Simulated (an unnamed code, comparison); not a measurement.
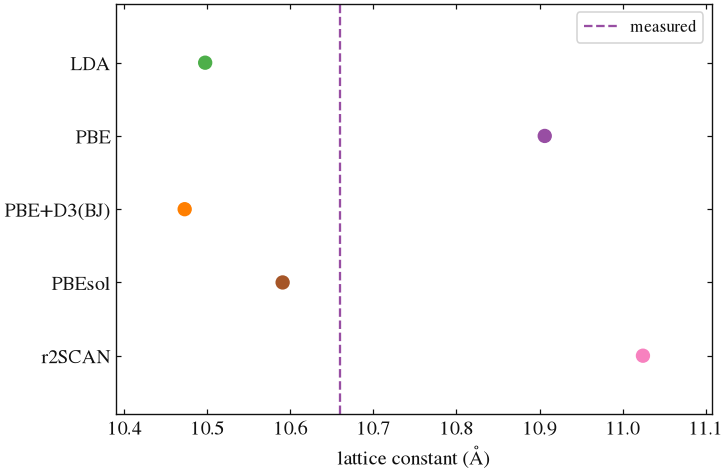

The plot gives the computed lattice constant c (I4/mmm, standard setting) by several levels of theory beside the measured value for LaRu₂P₂ (tetragonal ThCr2Si2-type), space group I4/mmm (No. 139).

Computed with the unnamed code: density functional and related methods for the ideal system with static nuclei, beside a published experiment.

The measurement: X-ray diffraction, Cu K-alpha; cleaved single crystal grown from Sn flux.

Settings: LDA: 420 eV, k mesh 12×12×12, own relaxed cell; PBE: 420 eV, k mesh 12×12×12, own relaxed cell; PBE+D3(BJ): 420 eV, k mesh 12×12×12, own relaxed cell; PBEsol: 420 eV, k mesh 12×12×12, own relaxed cell; r2SCAN: 500 eV, k mesh 12×12×12, own relaxed cell.

Q: What is the measured value?

A: The measured value is 10.66 Å.

Q: Which level comes nearest, and how far is each from the measurement?

A: Nearest: PBEsol. From nearest to farthest: PBEsol 10.59 (−0.7 %); LDA 10.50 (−1.5 %); PBE+D3(BJ) 10.47 (−1.8 %); PBE 10.91 (+2.3 %); r2SCAN 11.02 (+3.4 %) (values in Å).

Note: about the measurement: from a single (004) reflection on a small cleaved crystal; no refinement; measurement temperature not stated; about the measurement and the calculation: same quantity of the same tetragonal phase; measured from one (004) reflection at an unstated temperature, computed for static nuclei; runs made as convergence tests (coarser mesh, lower cutoff, thinner slab) are left out here.

Notes kept with the whole set of runs made for this paper; some concern runs or levels that aren't shown here:
- Warning in the output of PBE, cutoff lowered to 240 eV probe on 6×6×6, PBE, cutoff lowered to 240 eV relax on 12×12×12, PBE, cutoff lowered to 240 eV tightm on 12×12×12: Warning: basis.ecutwfc = 240 eV is below the records' recommended 420 eV, and the density's cutoff is lower with it unless basis.ecutrho_ratio is high enough to keep the records' density cutoff: compare with a run at a higher cutoff
- Cells, moduli and phonons were computed without spin-orbit coupling.
- The levels marked 'coarse k mesh' or 'cutoff lowered' are unconverged on purpose, to show what the saving costs.
- The runs used are flagged as follows: the cutoff lies below the one recommended for the datasets (PBE, cutoff lowered to 240 eV probe on 6×6×6, PBE, cutoff lowered to 240 eV relax on 12×12×12, PBE, cutoff lowered to 240 eV tightm on 12×12×12); more bands were taken in during the run (PBE, cutoff lowered to 240 eV tightm on 12×12×12).
- The levels differ in their occupations: smearing of 0.15 eV for PBE, coarse k mesh, PBE, cutoff lowered to 240 eV, r2SCAN; smearing of 0.1 eV for LDA, PBE, PBE+D3(BJ), PBEsol.

Wall times with 5 atoms in the input, where recorded: PBE single point (3 runs), 1.4 to 6.3 s each on 1 to 2 threads; r2SCAN single point, 26 s on 2 threads; PBE cell relaxation (5 runs), 38 s to 5.9 min each on 1 to 2 threads; PBEsol cell relaxation, 5.9 min on 2 threads; LDA cell relaxation, 6 min on 2 threads; r2SCAN cell relaxation (2 runs), 6.6 to 9.4 min each on 2 threads; PBE+D3(BJ) cell relaxation, 8.7 min on 2 threads. They ran on various Arm Neoverse and Intel Xeon processors. Launch command of the longest: `dft run input.yaml --threads 2 --pin off --max-ram 5120MiB --backend cpu --events-out ev --progress --plain --runs-dir out`. The times give a sense of scale, and aren't a controlled comparison. The hosts were shared, so the times are rough. The unnamed code was a development build.
